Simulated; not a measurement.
```yaml
crystal:
  lattice:
    - [6.31441, 0.00000, 0.00000]
    - [-3.15720, 5.46844, 0.00000]
    - [0.00000, 0.00000, 21.75147]
  atoms:
    - { symbol: S, position: [0.66667, 0.33333, 0.36779] }
    - { symbol: S, position: [0.66667, 0.83333, 0.36779] }
    - { symbol: S, position: [0.16667, 0.33333, 0.36779] }
    - { symbol: S, position: [0.16667, 0.83333, 0.36779] }
    - { symbol: W, position: [0.33347, 0.16681, 0.44032] }
    - { symbol: W, position: [0.33376, 0.66682, 0.44011] }
    - { symbol: W, position: [0.83310, 0.16634, 0.44038] }
    - { symbol: W, position: [0.83301, 0.66673, 0.44037] }
    - { symbol: S, position: [0.66670, 0.33336, 0.51290] }
    - { symbol: S, position: [0.66598, 0.83301, 0.51286] }
    - { symbol: S, position: [0.16703, 0.33411, 0.51266] }
    - { symbol: S, position: [0.16705, 0.83295, 0.51262] }
    - { symbol: O, position: [0.98425, 0.99103, 0.64548] }
    - { symbol: H, position: [0.08568, 0.16707, 0.64130] }
    - { symbol: H, position: [0.09332, 0.93049, 0.63429] }
```

Level of theory: DFT PBE+D3(BJ), scalar-relativistic, plane waves, PAW.

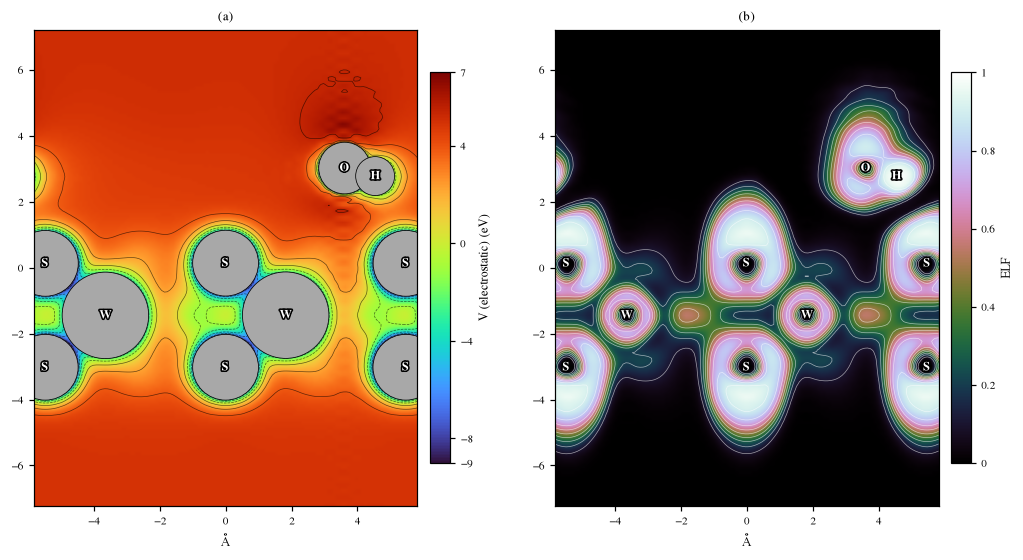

H2W4S8O (slab). (a) electrostatic potential (local pseudopotential plus Hartree) felt by an electron; (b) ELF on the (110) plane of the calculation cell, a cut from vacuum to vacuum. Grey discs cover the atomic cores in the potential map.

Question: Read the bonding off the picture.

Answer:
- The section cuts through S, W, O and H sites.
- O–H (0.97 Å): the ELF climbs to about 1 towards the hydrogen, as it does in any bond to H (a covalent bond by its length).
- W–S (2.41 Å): the ELF peaks at about 0.85 in the valence shell of S, 0.8 Å from its nucleus, and is about 0.50 at the midpoint.
- The ELF also peaks beside O, away from the bonds: lone-pair regions.
- The features right at W lie inside the PAW spheres, where the map follows smoothed inner orbitals and isn't to be read closely.

Question: Does the calculation make it a metal, or give it a gap?

Answer: It is gapped, with a Kohn–Sham gap of 1.9 eV at the computed k-points, an upper bound to the gap of this method.

The PBE+D3(BJ) relaxation behind this (15 atoms in its input) took 8.1 min of wall time on 2 threads of Arm Neoverse V1, with a peak memory of 1.1 GiB. Launch command: `dft run input.yaml --threads 2 --pin off --max-ram 5120MiB --backend cpu --events-out ev --progress --plain --runs-dir out`. The host was shared, so the time is rough. The program was a development build.
